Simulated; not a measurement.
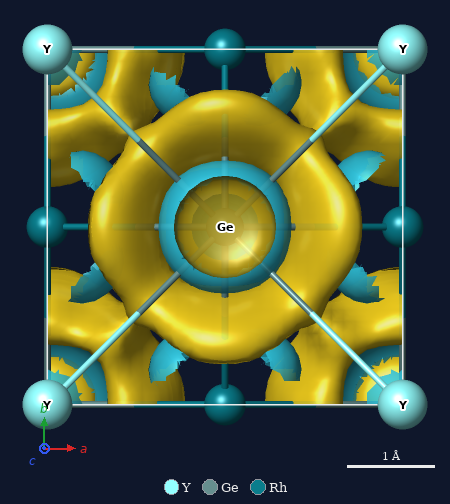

The picture shows: YGe$_{2}$Rh$_{2}$. Bonding charge density, ρ(crystal) − Σ ρ(neutral atoms): yellow surfaces at +0.04 and cyan ones at −0.04 e/Å³, in the conventional cell seen along the c axis (the regions close to the nuclei are left out). Cores are masked to 1.0 Å (Y), 0.8 Å (Ge) and 0.9 Å (Rh).

Space group I4/mmm; the calculation finds a residual pressure of about 5 GPa at this fixed cell.

Theory: DFT PBE, scalar-relativistic, plane waves, PAW.

In a PAW calculation such maps are meaningful between the atoms, not at the nuclei.

Input

```
crystal:
  lattice:
    - [0.0, -4.103, 0.0]
    - [4.103, 0.0, 0.0]
    - [-2.0515, 2.0515, 5.1035]
  atoms:
    - { symbol: "Y", position: [0.0, 0.0, 0.0] }
    - { symbol: Ge, position: [0.378, 0.378, 0.756] }
    - { symbol: Ge, position: [0.622, 0.622, 0.244] }
    - { symbol: Rh, position: [0.75, 0.25, 0.5] }
    - { symbol: Rh, position: [0.25, 0.75, 0.5] }
basis:
  ecutwfc: 500
  fft_grid_basis: typed
kpoints:
  mp_grid: { grid: [10, 10, 10] }
hamiltonian:
  xc: pbe
  pseudopotentials: { kind: paw }
scf:
  occupations: { method: gaussian, width: 0.05 }
output:
  forces: true
  stress: true
  eigenvalues: true
  bader: true
  write_density: true
  volumetric_format: npy
  elf: true
```

Command:

```sh
dft run input.yaml --threads 2 --pin off --max-ram 4096MiB --backend cpu --events-out ev --progress --plain --runs-dir out
```

The picture shows the conventional cell (a = 4.10 Å, b = 4.10 Å, c = 10.21 Å, α = 90.00°, β = 90.00°, γ = 90.00°).

> What does the deformation density say about the bonding?

Ge–Rh (2.43 Å): Δρ is +0.08 e/Å³ at the midpoint.
- Ge–Ge (2.49 Å): Δρ is +0.08 e/Å³ at the midpoint.
- Rh–Rh (2.90 Å): Δρ is +0.04 e/Å³ at the midpoint.
- Ge–Y (3.16 Å): Δρ is about zero at the midpoint.
- Over the whole cell, outside the masked cores, the largest gain, 0.08 e/Å³, lies 1.2 Å from a germanium nucleus, and the largest loss lies at the edge of the masked core of Rh.
- The rearranged charge, half the integral of |Δρ|, is about 0.23 e an atom.
- Bader charges: Y +1.67, Ge −0.14 and Rh −0.70 e. Among metals such charges hang on how the charge between the atoms is shared out.

> Does the calculation give a gap?

It is a metal at this level of theory.

The run took 57 s on 2 threads of Arm Neoverse N1, with other jobs on the host, peak memory 0.62 GiB.
